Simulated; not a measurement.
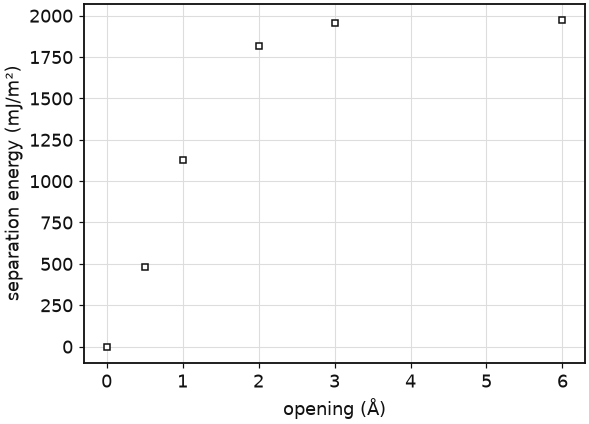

The picture above shows the separation energy against opening for Ge, space group Fd-3m (No. 227).

Structure:
```xyz
6
Lattice="2.8805 -2.8805 0.0000 2.8805 0.0000 -2.8805 5.7611 5.7611 5.7611" Properties=species:S:1:pos:R:3 pbc="T T T"
Ge    6.9611    1.2000    1.2000
Ge    4.0806   -1.6805    1.2000
Ge    6.9611    4.0806    4.0806
Ge    8.4014    2.6403    2.6403
Ge    8.4014   -0.2402   -0.2402
Ge    2.6403   -0.2402   -0.2402
```

Calculation: rigid opening of a crystal across a plane by lengthening cell vector c along the normal, one cut a cell, unrelaxed, by plane-wave density functional theory with PAW datasets, free energies less that of the undisturbed cell; scalar-relativistic. Level: PBE, no spin polarisation.

wave cutoff 420 eV; k mesh 17×17×6; occupations Gaussian; smearing width 0.15 eV; k shift (0, 0, 0) (mesh steps); start relaxed; height of the cut 0 (fraction of cell vector c).

From this curve and the settings, what does the calculation give for the traction at the same points?

The traction goes from −0.01 GPa at opening 0.0 Å to 0.00 GPa at 6.0 Å, not monotonically, with a high of 13.74 GPa at 0.5 Å.

```tsv
opening (Å)	traction (GPa)
0.0	-0.01
0.5	13.74
1.0	11.29
2.0	3.09
3.0	0.41
6.0	0.00
```

Time and hardware: 6 of the runs behind this (PBE single point; inputs of 6 atoms) needed 65 s to 1.8 min of wall time each (median 88 s), on 2 threads of Intel Xeon at 2.5 GHz (Skylake/Cascade Lake). Launch command: `dft run input.yaml --threads 2 --pin off --max-ram 5120MiB --backend cpu --events-out ev --progress --plain --runs-dir out`. The hosts were shared with other jobs. The program was a development build.
